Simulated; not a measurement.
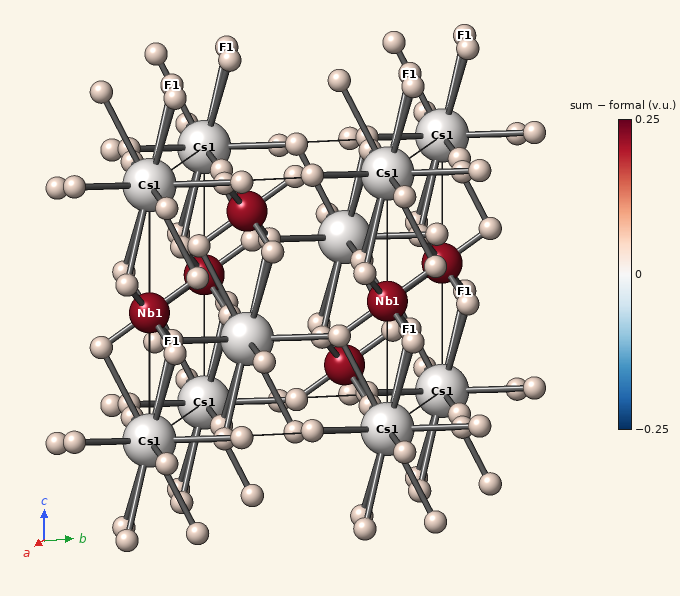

Atoms of CsNbF6 (R-3) coloured by their computed bond-valence sum less the size of their formal valence (view slightly off an axis).

Bond valence s = exp((R0 − d)/b), R0 fitted to published crystal structures with b = 0.37 Å; R0 in Å: Cs+–F 2.283; Nb5+–F 1.822.

Source of the atomic positions: a calculation's input that goes back to an entry of the Crystallography Open Database (an earlier step may have relaxed or displaced it).

```
Cs Nb F
1.0
     7.86600    0.00000    0.00000
    -3.93300    6.81216    0.00000
     0.00000    0.00000    8.16201
Cs Nb F
3 3 18
Direct
  0.00000 0.00000 0.00000
  0.66667 0.33333 0.33333
  0.33333 0.66667 0.66667
  0.00000 0.00000 0.50000
  0.66667 0.33333 0.83333
  0.33333 0.66667 0.16667
  0.84277 0.05843 0.36523
  0.94157 0.78433 0.36523
  0.21567 0.15723 0.36523
  0.15723 0.94157 0.63477
  0.05843 0.21567 0.63477
  0.78433 0.84277 0.63477
  0.50943 0.39177 0.69857
  0.60823 0.11767 0.69857
  0.88233 0.49057 0.69857
  0.82390 0.27490 0.96810
  0.72510 0.54900 0.96810
  0.45100 0.17610 0.96810
  0.17610 0.72510 0.03190
  0.27490 0.45100 0.03190
  0.54900 0.82390 0.03190
  0.49057 0.60823 0.30143
  0.39177 0.88233 0.30143
  0.11767 0.50943 0.30143
```

Site labels: Cs1 at 0.000, 0.000, 0.000; Nb1 at 0.000, 0.000, 0.500; F1 at 0.843, 0.058, 0.365.

Which site departs most from its formal valence?

Nb1, whose sum is 5.21 against 5: it is overbonded, its bonds being short for the ion.

Give the sums of all sites.

```json
{"site": "Cs1", "x, y, z": "0.000, 0.000, 0.000", "formal valence": "+1", "bond-valence sum": "1.01", "difference": "0.01"}
{"site": "Nb1", "x, y, z": "0.000, 0.000, 0.500", "formal valence": "+5", "bond-valence sum": "5.21", "difference": "0.21"}
{"site": "F1", "x, y, z": "0.843, 0.058, 0.365", "formal valence": "−1", "bond-valence sum": "1.04", "difference": "0.04"}
```

Is the structure strained by this measure?

The global instability index (root mean square of the differences over all atoms) is 0.08 v.u.: little strain. The cell was not relaxed for this table, and a volume that is off by a few per cent shifts all sums together.

Time and hardware: the PBE single point behind this (16 atoms in its input) took 3.1 s on 4 threads (processor not recorded). The command was `dft run input.yaml --threads 4 --pin off --max-ram 5120MiB --backend cpu --events-out ev --progress --plain --runs-dir out`. The program was a development build.
